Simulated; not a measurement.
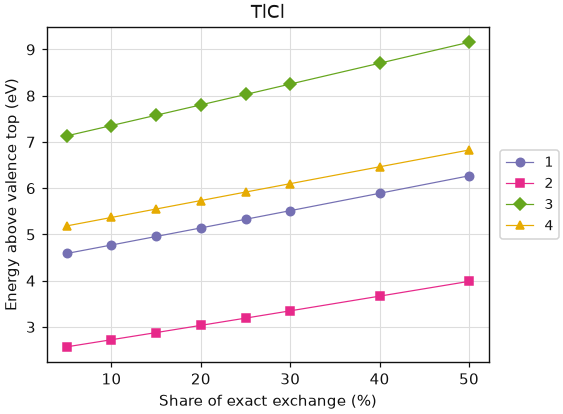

Lowest conduction level at each named k point, counted from the valence-band top at L. The curves are numbered.

System: rocksalt TlCl, space group Fm-3m (No. 225), 2 atoms in the primitive cell; cubic a = 6.439 Å. The share of short-range exact exchange is varied in a hybrid of HSE form (ω = 0.2 Å⁻¹). The program; built-in PAW, no spin polarisation, no spin-orbit coupling, 4×4×4 k mesh, 420 eV cutoff.

Q: Which curve belongs to which k point: L, W, X and Γ?

A: 1 is W; 2 is L; 3 is Γ; 4 is X. L rises by 1.42 eV, W rises by 1.68 eV, X rises by 1.65 eV and Γ rises by 2.03 eV.

Q: Which of these conduction levels is lowest, and does that change?

A: The lowest is the one at L, over the whole range, so among these points the gap stays direct.

The k mesh is coarse, so the values aren't converged, least of all with exact exchange. Spin-orbit coupling is left out, which matters for Tl. The PAW data sets were made with another functional. The usual form of TlCl is CsCl-type. So large a share of exact exchange usually overstates gaps.

Timing: 8 timed runs behind this (inputs of 2 atoms) took 6.1 to 11 s of wall time each (median 8.8 s), on 2 threads of Arm Neoverse V2 or Intel Xeon 6975P-C (Granite Rapids). The hosts were shared, so the times are rough. The program was a development build.
